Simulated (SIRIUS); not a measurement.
## A series of single points on GaAs

System: GaAs (2 atoms in the cell).
Method: Kohn-Sham DFT of a periodic cell, PBE, dojo-sr-pbe-0.4.1-standard, no spin polarisation (SIRIUS 7.10.0).

The 7 runs differ only in the geometry, by an even scaling of the cell at fixed fractional positions. The structure derives from an entry of the Crystallography Open Database.

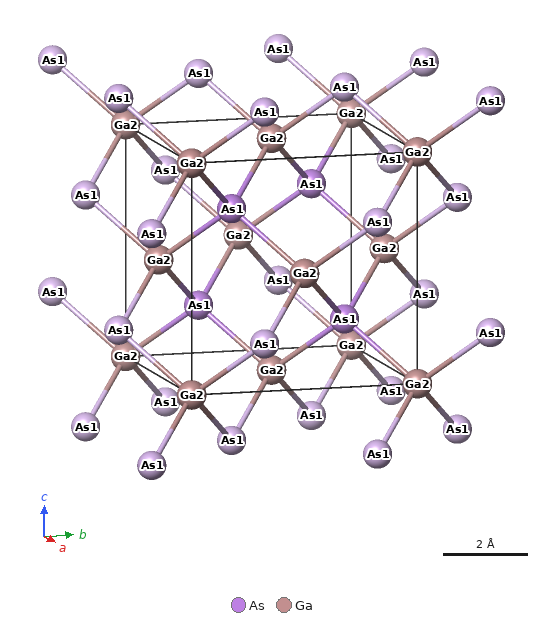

Figure 1. The structure of run 4 (ball-and-stick view of the cell 4 times as large as that of the calculation, set on its symmetry axes, seen slightly off an axis; neighbours outside the cell are drawn fainter; atoms are numbered from 1 in the order of the input).

## Input of run 4
```
{
  "control": {
    "processing_unit": "cpu",
    "verbosity": 2,
    "num_bands_to_print": 22,
    "print_forces": true,
    "print_stress": true
  },
  "parameters": {
    "electronic_structure_method": "pseudopotential",
    "xc_functionals": ["XC_GGA_X_PBE", "XC_GGA_C_PBE"],
    "gk_cutoff": 9.2,
    "pw_cutoff": 18.4,
    "ngridk": [8, 8, 8],
    "shiftk": [0, 0, 0],
    "smearing": "fermi_dirac",
    "smearing_width": 0.0018374661,
    "num_bands": 22,
    "num_mag_dims": 0,
    "num_dft_iter": 100,
    "energy_tol": 1e-08,
    "density_tol": 1e-06
  },
  "iterative_solver": {
    "type": "davidson",
    "min_tolerance": 1e-10
  },
  "mixer": {
    "type": "anderson",
    "beta": 0.7,
    "max_history": 8
  },
  "settings": {
    "tol_ne": 1e-10
  },
  "unit_cell": {
    "lattice_vectors": [
      [0.0, 5.341972295398, 5.341972295398],
      [5.341972295398, 0.0, 5.341972295398],
      [5.341972295398, 5.341972295398, 0.0]
    ],
    "atom_coordinate_units": "lattice",
    "atom_types": ["As", "Ga"],
    "atom_files": {
      "Ga": "Ga.json",
      "As": "As.json"
    },
    "atoms": {
      "As": [
        [0.75, 0.75, 0.75]
      ],
      "Ga": [
        [0.0, 0.0, 0.0]
      ]
    }
  }
}
```

Command:
```bash
upf_to_json Ga.upf
upf_to_json As.upf
OMP_NUM_THREADS=1 sirius.scf --input=sirius.json --output=out.json --task=0
```

Lattice vectors (Å) and fractional positions of run 4:
```
   0.000000    2.826850    2.826850
   2.826850    0.000000    2.826850
   2.826850    2.826850    0.000000
As  0.750000  0.750000  0.750000
Ga  0.000000  0.000000  0.000000
```

Run 2 differs from it as follows:
```diff
-      [0.0, 5.341972295398, 5.341972295398],
-      [5.341972295398, 0.0, 5.341972295398],
-      [5.341972295398, 5.341972295398, 0.0]
+      [0.0, 5.269774630206, 5.269774630206],
+      [5.269774630206, 0.0, 5.269774630206],
+      [5.269774630206, 5.269774630206, 0.0]
```

## Results, with one run withheld

```csv
run,volume per atom (Å³),"free energy per atom, from the lowest run given (meV)",pressure (GPa),gap on the mesh (eV)
1,21.234,61.64,8.81,0.99
2,21.686,?,?,?
3,22.138,23.04,5.00,0.67
4,22.590,11.25,3.38,0.52
5,23.041,3.78,1.93,0.37
6,23.493,0.18,0.64,0.22
7,23.945,0.00,−0.50,0.09
```

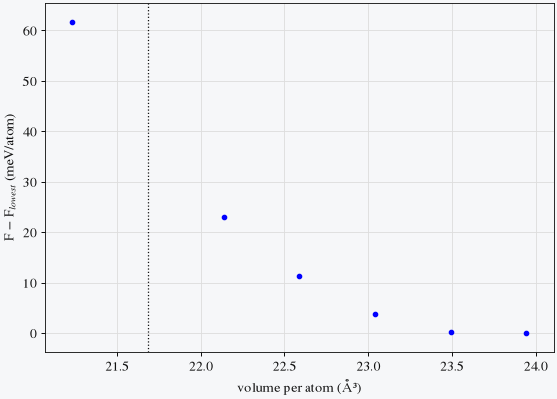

Figure 2. Free energy per atom of the runs given; the dotted line marks run 2.

Estimate the energy of run 2 from the others.

A cubic polynomial in V^(−2/3) (the Birch–Murnaghan form), fitted to the 6 runs given, misses them by at most 0.01 meV per atom. With x = V^(−2/3) − 0.12469 Å⁻², it reads F = 8.8315 + 5080.8 x + 7.1284e+05 x² + 2.2382e+06 x³ (meV per atom). At run 2 it gives 39.64 meV per atom, and the run itself gives 39.65. The slope of the fit gives a pressure −dF/dV of 6.81 GPa there, and the run prints 6.80 GPa. The fit has its minimum at 23.740 Å³ per atom, where V d²F/dV² gives 60.5 GPa: the bulk modulus at this level, since symmetry fixes the shape and the positions. The gap on the mesh goes, without turning, from 0.99 eV in run 1 to 0.09 eV in run 7; run 2 has 0.83 eV. These are gaps of this functional on this mesh, which can miss the band edges; they aren't the measured gap.

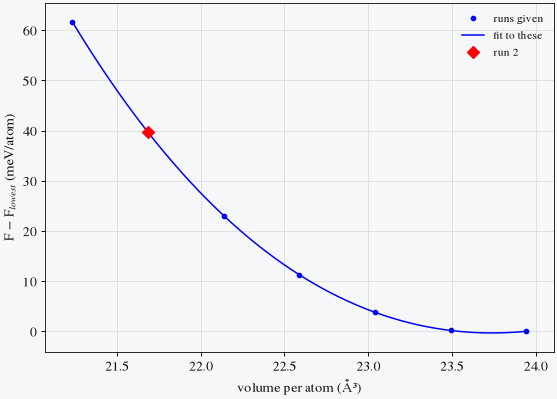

Figure 3. The fit and the withheld run.

## Some lines of the output (run 2)
```
[...]
[find] Efermi                         :       0.36147355
[find] Free energy (E-TS)             :    -182.56238650 (Ha),    -365.12477300 (Ry)
[find] band gap (eV)                  :       0.82715914
[find] Efermi                         :       0.36147369
[find] band gap (eV)                  :       0.82715806
[find] Efermi                         :       0.36147381
[find] band gap (eV)                  :       0.82715801
[find] Efermi                         :       0.36147378
[find] band gap (eV)                  :       0.82715808
[find] Efermi                         :       0.36147376
[find] band gap (eV)                  :       0.82715791
[find] band gap (eV)                  :       0.82715793
[find] Efermi                         :       0.36147377
[find] band gap (eV)                  :       0.82715794
```

Run times: 7 timed runs behind this (PBE single point; inputs of 2 atoms) took 72 to 77 s of wall time each (median 74 s), on one thread of Arm Neoverse V1. The hosts were shared with other jobs.
